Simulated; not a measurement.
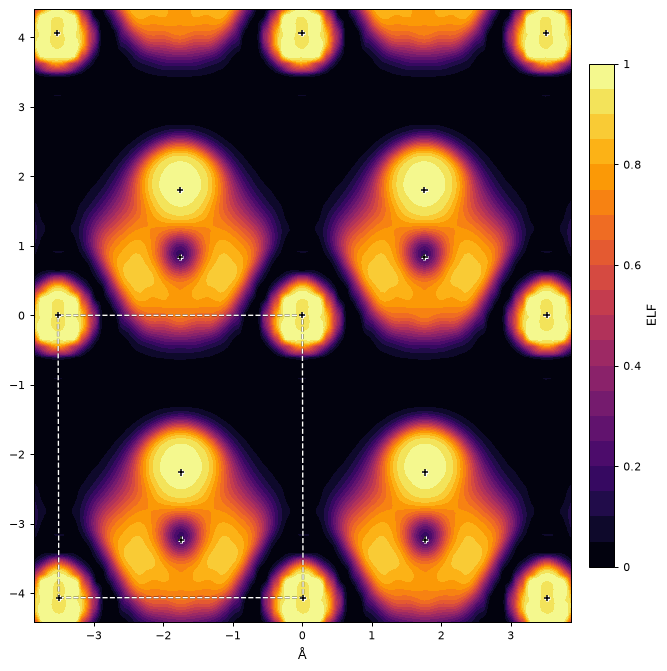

The ELF on a plane through atoms (crosses mark nuclei in the plane).

All numbers below come from DFT PBE+D3(BJ), scalar-relativistic, plane waves, PAW.

Candidates:
A. LiHO, a = 3.52 Å, b = 3.52 Å, c = 4.06 Å, α = 90.15°, β = 90.15°, γ = 90.00°. Space group C2/m; a cell that goes back to a database of computed crystals (as listed there, or changed since), not necessarily the ambient phase.
B. C, a = 2.46 Å, b = 2.46 Å, c = 3.57 Å, α = 90.00°, β = 90.00°, γ = 120.00°. Space group P6/mmm; a cell that goes back to a database of computed crystals (as listed there, or changed since), not necessarily the ambient phase.
C. Ta8N (slab), a = 5.91 Å, b = 5.91 Å, c = 24.27 Å, α = 90.00°, β = 90.00°, γ = 90.00°. Relaxed with some atoms or directions held in place (force components of up to 0.6 eV/Å remain).

Which system is this?

Candidate A: LiHO on the (100) plane of the standardised cell, which holds Li, H and O. O–H (0.97 Å): the ELF climbs to about 1 towards the hydrogen, as it does in any bond to H: a covalent bond by its length. Li–O (1.95 Å): the ELF peaks at about 0.85 in the valence shell of O, 0.6 Å from its nucleus, and falls to about 0 next to Li: an ionic contact with no shared pair.

Wall times: PBE+D3(BJ) cell relaxation (2 runs, 2 to 6 atoms), 27 to 46 s each on 2 to 4 threads; PBE+D3(BJ) relaxation (18 atoms), 4 min on 4 threads. They ran on various AMD EPYC and Intel Xeon processors. This isn't a like-for-like benchmark. The hosts were shared, and the program was a development build.
